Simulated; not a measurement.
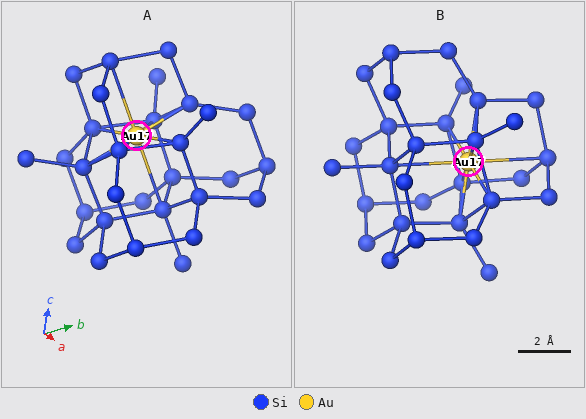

The two relaxed end points of a path for a defect cell of composition Si₁₆Au (cell charge +1) (17 atoms in the cell). The picture is a ball-and-stick view of the atoms within 5.2 Å of the middle of the path, seen from a free direction. The moving atom is ringed, with any periodic copies. Bonds to atoms that aren't drawn are left out.

Theory: DFT PBEsol, scalar-relativistic, plane waves, PAW.

The input:
```yaml
crystal:
  lattice:
    - [0.0, 5.4338342766, -5.4338342766]
    - [5.4338342766, 5.4338342766, 0.0]
    - [5.4338342766, 0.0, -5.4338342766]
  atoms:
    - { symbol: Si, position: [0.145781596, 0.1275009304, 0.1312870614] }
    - { symbol: Si, position: [0.1456533907, 0.5952632906, 0.131302328] }
    - { symbol: Si, position: [0.5801050119, 0.1400615054, 0.139713174] }
    - { symbol: Si, position: [0.6599990253, 0.6392220237, 0.0614434441] }
    - { symbol: Si, position: [0.1041402361, 0.1057569785, 0.684281183] }
    - { symbol: Si, position: [0.1430527764, 0.6244611641, 0.6079345718] }
    - { symbol: Si, position: [0.6231587453, 0.140624603, 0.6149420188] }
    - { symbol: Si, position: [0.6231132008, 0.6211700084, 0.6148976599] }
    - { symbol: Si, position: [0.2941875853, 0.7349571887, 0.2355885149] }
    - { symbol: Si, position: [0.2142768998, 0.2358283463, 0.3138948669] }
    - { symbol: Si, position: [0.7290941244, 0.7474116825, 0.2436421174] }
    - { symbol: Si, position: [0.7289706401, 0.2797431529, 0.2437129386] }
    - { symbol: Si, position: [0.2518412547, 0.734296677, 0.7599582309] }
    - { symbol: Si, position: [0.2518903446, 0.2538111399, 0.7599296374] }
    - { symbol: Si, position: [0.7705344907, 0.7691316391, 0.6910274431] }
    - { symbol: Si, position: [0.7315571632, 0.2505388359, 0.7672767163] }
    - { symbol: Au, position: [-0.0623902552, -0.0618768123, 0.1860539424] }
total_charge: 1
basis:
  ecutwfc: 420
  xc_grid: 2
kpoints:
  mp_grid: { grid: [3, 3, 3], shift: [0.0, 0.0, 0.0] }
hamiltonian:
  xc: pbesol
scf:
  occupations: { method: gaussian, width: 0.02 }
output:
  forces: true
neb:
  images: 3
  f_tol: 0.05
  max_iterations: 70
  order_check: false
  final_atoms:
    - { symbol: Si, position: [0.1401203086, 0.139713174, 0.1400615054] }
    - { symbol: Si, position: [0.1058216024, 0.684281183, 0.1057569785] }
    - { symbol: Si, position: [0.5954304122, 0.1312870614, 0.1275009304] }
    - { symbol: Si, position: [0.6212746329, 0.6149420188, 0.140624603] }
    - { symbol: Si, position: [0.1277809907, 0.131302328, 0.5952632906] }
    - { symbol: Si, position: [0.1408191309, 0.6148976599, 0.6211700084] }
    - { symbol: Si, position: [0.6393355069, 0.0614434441, 0.6392220237] }
    - { symbol: Si, position: [0.6245514878, 0.6079345718, 0.6244611641] }
    - { symbol: Si, position: [0.2506272846, 0.7672767163, 0.2505388359] }
    - { symbol: Si, position: [0.235999887, 0.3138948669, 0.2358283463] }
    - { symbol: Si, position: [0.7343688781, 0.7599296374, 0.2538111399] }
    - { symbol: Si, position: [0.7475732683, 0.2437129386, 0.2797431529] }
    - { symbol: Si, position: [0.2539038374, 0.7599582309, 0.734296677] }
    - { symbol: Si, position: [0.2798520757, 0.2436421174, 0.7474116825] }
    - { symbol: Si, position: [0.7693064271, 0.6910274431, 0.7691316391] }
    - { symbol: Si, position: [0.735266711, 0.2355885149, 0.7349571887] }
    - { symbol: Au, position: [-0.0617868749, 0.1860539424, -0.0618768123] }
```

Launched with:
```bash
dft run input.yaml --threads 4 --pin off --max-ram 10240MiB --backend cpu --events-out ev --progress --plain --runs-dir out
```

Question: Predict the minimum-energy path and its barrier.

Answer: The barrier is about 0.295 eV in both directions, with image 2 at the top; the ends have the same energy. The Au atom travels furthest, 1.91 Å from end to end, along [0 1 −1], on a path that bends up to 0.28 Å away from the straight line. At the highest image its nearest neighbour (Si) is 2.43 Å away, against 2.43 Å at the start, and the surrounding atoms stand up to 0.13 Å off the mean of their end positions. The band is converged.

Energies of the converged images:

| image | path (Å) | E (eV) |
| --- | --- | --- |
| 0 | 0.00 | 0.000 |
| 1 | 0.65 | 0.100 |
| 2 | 1.30 | 0.295 |
| 3 | 1.96 | 0.100 |
| 4 | 2.61 | 0.000 |

The geometry at the top of the path:

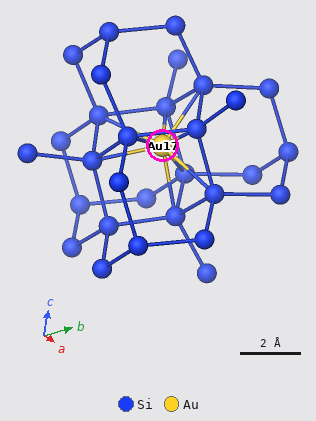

Limits of the set-up: the periodic images lie only 7.7 Å apart, so the values are limited by the cell's size; the cell is charged, on a uniform background, and energies carry no finite-size correction.

The PBEsol path search behind this (17 atoms in its input) took 2 min (wall time) on 4 threads of Arm Neoverse V2, with a peak memory of 1.5 GiB. The host was shared with other jobs. The program was a development build.
